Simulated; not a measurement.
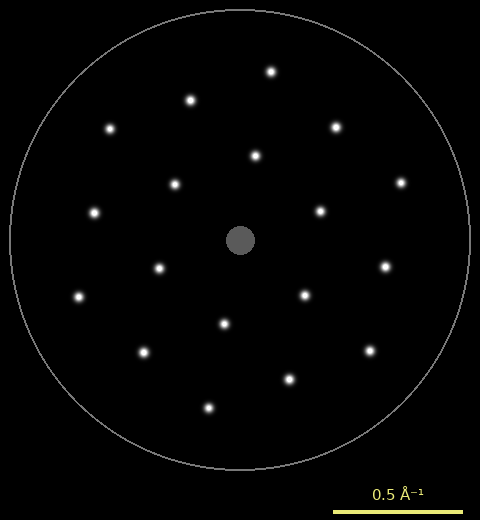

Simulated LEED pattern at 180 eV and normal incidence, from the upper face of a slab model. Spot positions follow from the surface net; brightness is a rough single-scattering estimate from the outer layers, good only for telling present from absent.

### Find the real-space surface cell from the pattern.

The spots form a hexagonal reciprocal net with shortest vectors 0.332 and 0.332 Å⁻¹ at 60.0°. The primitive real-space mesh has edges 3.48 and 3.48 Å at 60.0° (or its supplement) and area 10.5 Å².

The slab has composition TaPbSe2 (8 atoms a cell, 15.7 Å thick). Structure: the geometry relaxed in a fixed cell with DFT PBE, scalar-relativistic, plane waves, PAW.

Time and hardware: the PBE relaxation behind this (8 atoms in its input) took 2.1 min of wall time on one thread (processor not recorded). The program was a development build.
